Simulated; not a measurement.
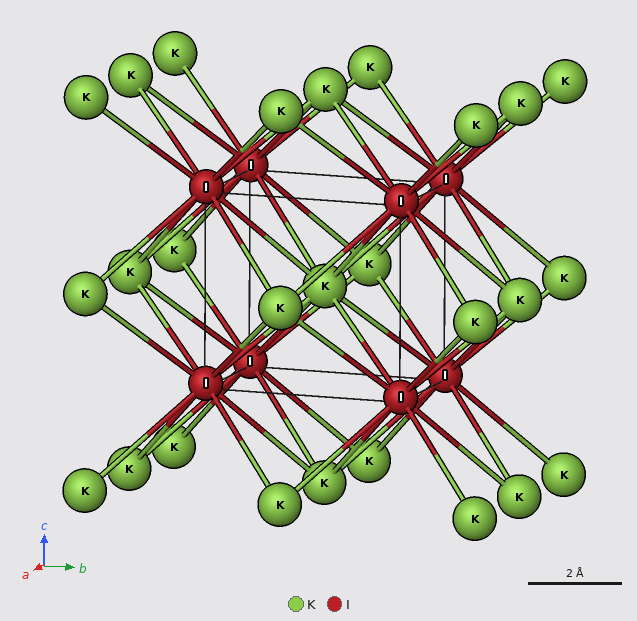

An orthographic ball-and-stick view of the structure, slightly off an axis. The edges of the unit cell are marked. Every bond is drawn to its end, so some atoms lie outside the box.

Notes on the structure:

The formula is KI. There is no symmetry operation other than the lattice translations (P1). It is a distorted form of a primitive cubic structure, space group Pm-3m (No. 221) within 0.45 Å: caesium chloride (CsCl, B2) type. With Z = 1, the cell contains 1 K, 1 I. K is surrounded by eight I in a distorted cubic arrangement at about 3.6 to 3.9 Å. Each I atom has eight K in a distorted cubic arrangement at about 3.6 to 3.9 Å around it. The bonds build a three-dimensional framework.

The cell started as a structure listed in the Materials Project. The cell was then strained or its atoms displaced on purpose. It was run through an electronic-structure code as a DFT input.

The PBEsol single point behind this (2 atoms in its input) took 31 s of wall time on one thread (processor not recorded). Command: `dft run input.yaml --threads 1 --pin off --max-ram 1331MiB --backend cpu --events-out ev --progress --plain --runs-dir out`. The program was a development build.
